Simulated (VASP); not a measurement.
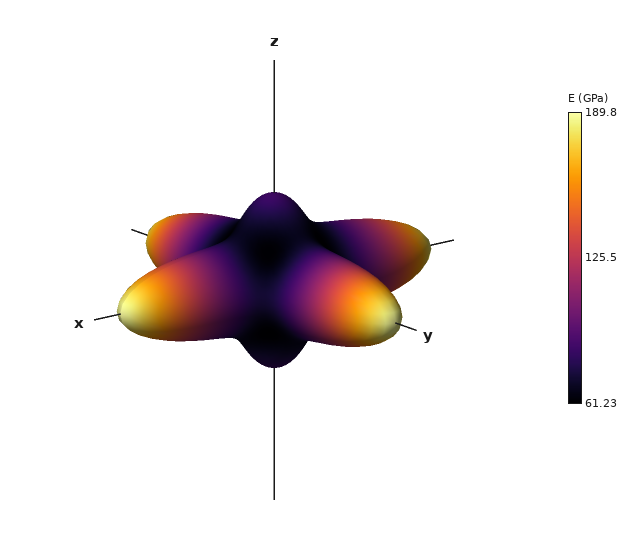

The figure shows the Young's modulus as a surface whose radius and colour give its value in each direction for LiHPd, space group P4/mmm (No. 123).

The given structure:
```yaml
crystal:
  lattice:
    - [2.81434, 0.00022, 0.00052]
    - [0.00029, 2.81480, -0.00010]
    - [-0.00154, 0.00031, 3.88696]
  atoms:
    - { symbol: Pd, position: [0.00000, 0.00000, 0.00000] }
    - { symbol: Li, position: [0.50000, 0.50000, 0.50000] }
    - { symbol: H, position: [0.50000, 0.50000, 0.00000] }
```

Calculation (VASP 6.6.1): plane-wave DFT, no spin polarisation; elastic constants in Voigt order on the axes of the given cell. Level: optB88-vdW.

k mesh 7×7×5; occupations Gaussian; smearing width 0.05 eV; potentials VASP PAW PBE potentials, minimal; wave cutoff 580 eV; read at relaxed cell.

The cell shown is the relaxed one, at which the result was read.

Q: Between which limits does E lie over all directions?

A: Over all directions E runs from 61 to 190 GPa, a ratio of 3.1, a strong anisotropy.

Q: What is E along the Cartesian axes and along their diagonal?

A: E is 190 GPa along x, 190 GPa along y and 88 GPa along z, and 62 GPa along the body diagonal x + y + z.

Keep in mind: strain relaxed away.

The optB88-vdW elastic-constant run behind this (3 atoms in its input) took 15 min on one MPI rank of Intel Xeon 6975P-C (Granite Rapids). Launch command: `mpirun -np 1 vasp_std > vasp.out`. The host was shared with other jobs, which can slow a run.
